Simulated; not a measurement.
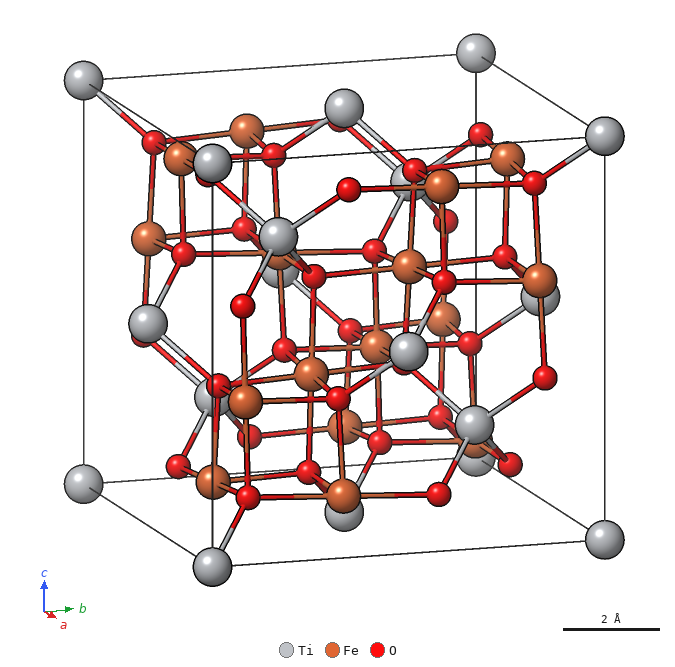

Ball-and-stick representation of a periodic structure, projected slightly off an axis. The conventional unit cell is outlined; an atom on or near a face, edge or corner is repeated at each equivalent position. Cell: a = 8.62 Å, b = 8.62 Å, c = 8.62 Å, α = 90.00°, β = 90.00°, γ = 90.00°.

Shown is a structure as deposited in the Crystallography Open Database, scaled to 102.6 % of the listed volume, as it stood before any relaxation. It was the input of a calculation with the program.

Q: Describe the arrangement of the atoms.

A: Chemical formula TiFe2O4. It is face-centred cubic, space group Fd-3m (No. 227). Among the common structure types it is spinel. Counting shared atoms by their share gives 8 Ti, 16 Fe, 32 O, or 56 atoms. Ti is coordinated by four O in a tetrahedral arrangement at about 2.0 Å. Each Fe has six O in a distorted octahedral arrangement at about 2.1 Å. The neighbours of O are three Fe and one Ti (about 2.1 Å to Fe, 2.0 Å to Ti). The bonds build a three-dimensional framework.

Theory: DFT, PAW plane waves, PBE+U. Numerical settings: a 420 eV plane-wave basis, k-points about 0.25 Å⁻¹ apart, Gaussian smearing of 0.013 eV, U = 7.66 eV and J = 0.59 eV on Fe d, U = 6.57 eV and J = 0.71 eV on Ti d, collinear spins.

Q: Which atoms carry magnetic moments in this run, and how do they order?

A: The state reached is ferrimagnetic. Sizes: Ti 0.7 μB and Fe 3.4 to 4.0 μB; net moment 8.0 μB in the run's cell of 14 atoms.

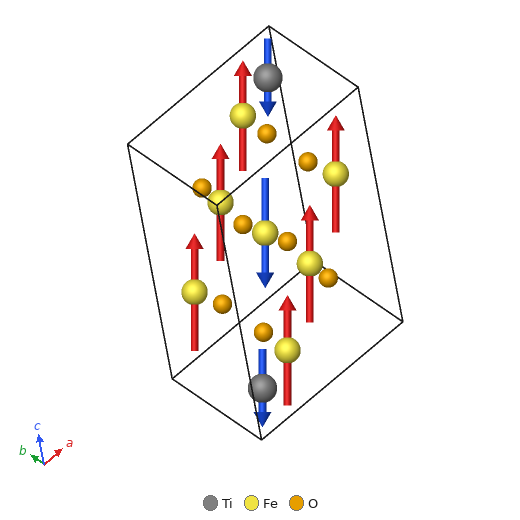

Site moments above 0.25 μB as arrows, small induced ones on non-metal atoms left out (red along the largest or up, blue against, purple across). The run's cell of 14 atoms is drawn, so axes and origin can differ from the first picture.

Q: Classify it as metallic or gapped, with the value.

A: A semiconductor at this level, with a gap of 1.36 eV on the k-mesh.

Q: Give the Bader charge of each element.

A: Ti +2.06 e; Fe +1.46 to +1.87 e; O -1.35 e.

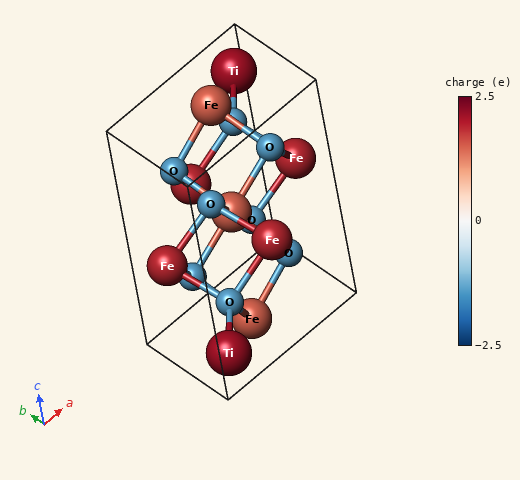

The atoms coloured by those charges. The run's cell of 14 atoms is drawn, so axes and origin can differ from the first picture.

Q: Is this the optimised geometry for these settings?

A: No. The largest force is 2.11 eV/Å, on O. The pressure is 6.7 GPa, so the cell would expand.

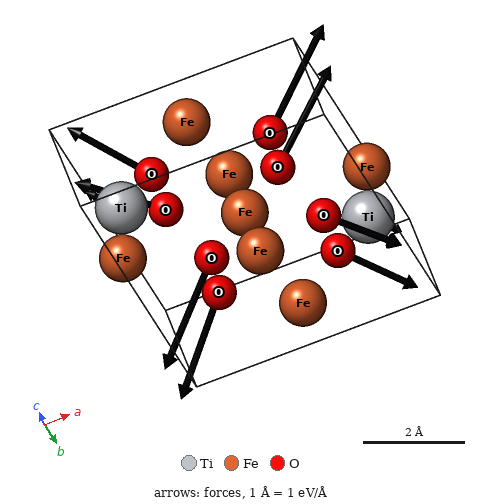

The forces as arrows. The run's cell of 14 atoms is drawn, so axes and origin can differ from the first picture.

Timing: the run behind this (14 atoms in its input) took 4.4 min of wall time on 2 threads (processor not recorded). The program was a development build.
